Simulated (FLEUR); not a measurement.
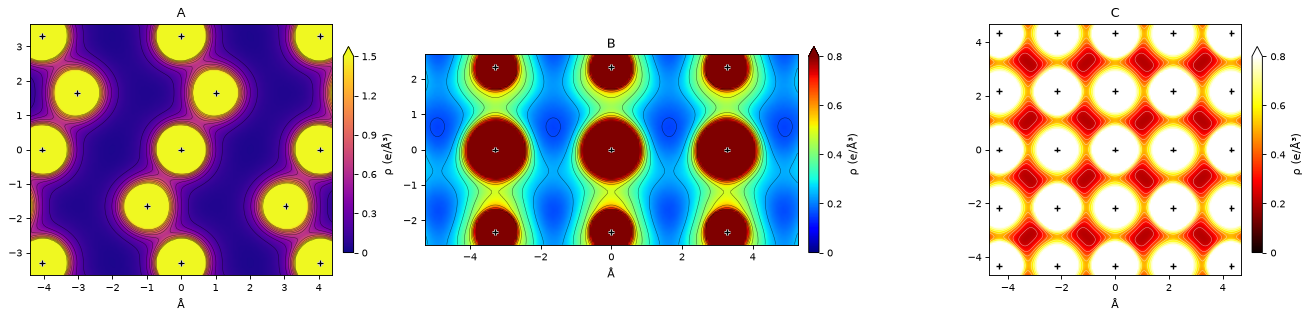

The total electron density of 3 systems, each on a plane through atoms (crosses mark nuclei in the plane).

All numbers below come from FLEUR MaX-R8.1 (later development tree), Kohn-Sham DFT of a periodic cell, PBE, all-electron.

System 1: CuO, the (101) plane of the conventional cell. Space group C2/c; a cell that goes back to a database of computed crystals (as listed there, or changed since), not necessarily the ambient phase.

```
Cu O
1.0
    -2.91857   -2.87928    0.00000
     2.84043   -2.87928    0.00000
     0.01750    0.01724    5.17634
Cu O
4 4
Direct
  0.75000 0.75000 0.00000
  0.25000 0.25000 0.00000
  0.75000 0.25000 0.50000
  0.25000 0.75000 0.50000
  0.49995 0.49838 0.74989
  0.99995 0.99838 0.74989
  0.50005 0.50162 0.25011
  0.00005 0.00162 0.25011
```

System 2: SiNi, the (100) plane of the conventional cell. Space group Pmmn; a cell that goes back to a database of computed crystals (as listed there, or changed since), not necessarily the ambient phase; spin-polarised.

```
CELL_PARAMETERS angstrom
2.94277 0.00000 0.00000
0.00000 3.28033 0.00000
0.00000 0.00000 4.67745
ATOMIC_POSITIONS crystal
Ni 0.50000 0.50000 0.34250
Ni 0.00000 0.00000 0.65750
Si 0.50000 0.50000 0.84314
Si 0.00000 0.00000 0.15686
```

System 3: TiC, the (100) plane of the conventional cell. Space group Fm-3m; a cell that goes back to a database of computed crystals (as listed there, or changed since), not necessarily the ambient phase.

Question: Which map belongs to which system?

Answer: Panel A is system 1, CuO: the plane holds Cu and O. Cu–O (1.94 Å): the density is about 0.66 e/Å³ at the midpoint. Panel B is system 2, SiNi: the plane holds Ni and Si. Si–Ni (2.34 Å): ρ is about 0.49 e/Å³ halfway. Panel C is system 3, TiC: the plane holds Ti and C. Ti–C (2.17 Å): ρ at the midpoint is about 0.51 e/Å³.

Wall times: PBE band structure (2 atoms), 18 s on one thread of Intel Xeon 6975P-C (Granite Rapids); PBE single point (2 runs, 4 atoms), 19 to 20 min each on one thread of Arm Neoverse V2. Launch command of the longest: `inpgen -f crystal.txt -profile precise; fleur_MPI`. This isn't a like-for-like benchmark. The hosts were shared, so the times are rough.
